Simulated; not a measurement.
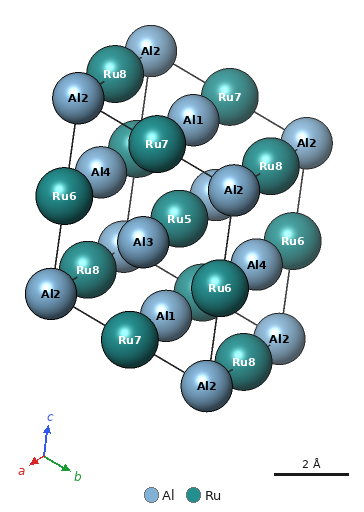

Crystalline AlRu (set up in P1), before the relaxation. The picture is a spheres-only view of the cell of the calculation, seen slightly off an axis.

Case: cell sheared at random, sigma 0.06, atoms nudged by 0.01 Å; relaxed back.

Level of theory: DFT LDA, scalar-relativistic, plane waves, PAW.

Input file:
```yaml
crystal:
  lattice:
    - [-2.9210809733, 2.8523753461, 3.0563927058]
    - [2.6969025749, -2.9484509814, 2.9282899428]
    - [3.0806062383, 3.1079762464, -3.1524683411]
  atoms:
    - { symbol: Al, position: [0.4975529146, 0.5013070872, 0.0018742126] }
    - { symbol: Al, position: [-0.000371131, -0.0024987502, -0.0020257031] }
    - { symbol: Al, position: [-0.0010039809, 0.5018068041, 0.499357069] }
    - { symbol: Al, position: [0.4978082942, -0.0033772071, 0.4977664847] }
    - { symbol: Ru, position: [0.4996853031, 0.5010411471, 0.498952412] }
    - { symbol: Ru, position: [0.002751403, -0.0032118456, 0.4982512922] }
    - { symbol: Ru, position: [0.0035851301, 0.5048777075, 0.0036049388] }
    - { symbol: Ru, position: [0.4999920671, 5.50571e-05, 0.0022192939] }
basis:
  ecutwfc: 420
kpoints:
  mp_grid: { grid: [8, 8, 8] }
hamiltonian:
  xc: lda
scf:
  occupations: { method: gaussian, width: 0.15 }
output:
  forces: true
  stress: true
  eigenvalues: true
relax:
  adjacent_minimum: "off"
  f_tol: 0.01
  max_steps: 80
  cell: { stress_tol: 0.1 }
```

Command:
```bash
dft run input.yaml --threads 2 --pin off --max-ram 5120MiB --backend cpu --events-out ev --progress --plain --runs-dir out
```

Predict the outcome.

Answer. Ru6 moves most relative to the cell: 0.026 Å along [−2 2 1]. By element the largest moves are Ru 0.026 Å, Al 0.020 Å. Cell: a 5.100 → 5.116 Å (+0.3 %), b 4.954 → 5.116 Å (+3.3 %), c 5.393 → 5.117 Å (−5.1 %), α 112.2° → 109.5°, β 110.8° → 109.5°, γ 106.9° → 109.5°. Volume +0.3 %. Some distances before and after: Al1–Ru5 2.716 → 2.558 Å, Al3–Ru7 2.706 → 2.558 Å, Al2–Ru6 2.700 → 2.558 Å, Al1–Ru5 (another image) 2.678 → 2.558 Å. Within 0.06 Å the space group is P-1 at the start and Pm-3m at the end; at a tighter tolerance it can be lower. Over 4 accepted moves (6 points after the start) the energy falls by 57.5 meV per atom. Largest force component: 0.43 eV/Å at the start, under 0.0001 eV/Å at the end. The pressure goes from 2.38 to 0.00 GPa. The SCF was repeated twice at an unchanged geometry on a basis and grid sized afresh for the cell, which shifted the energy by 0.2 meV per atom at most. Cost: 5.5 min on 2 threads of Intel(R) Xeon(R) Platinum 8259CL CPU @ 2.50GHz (Skylake/Cascade Lake), on a shared host, peak memory 1.1 GiB.

The end point in the same view:

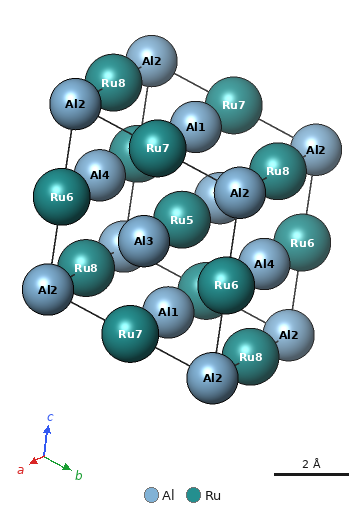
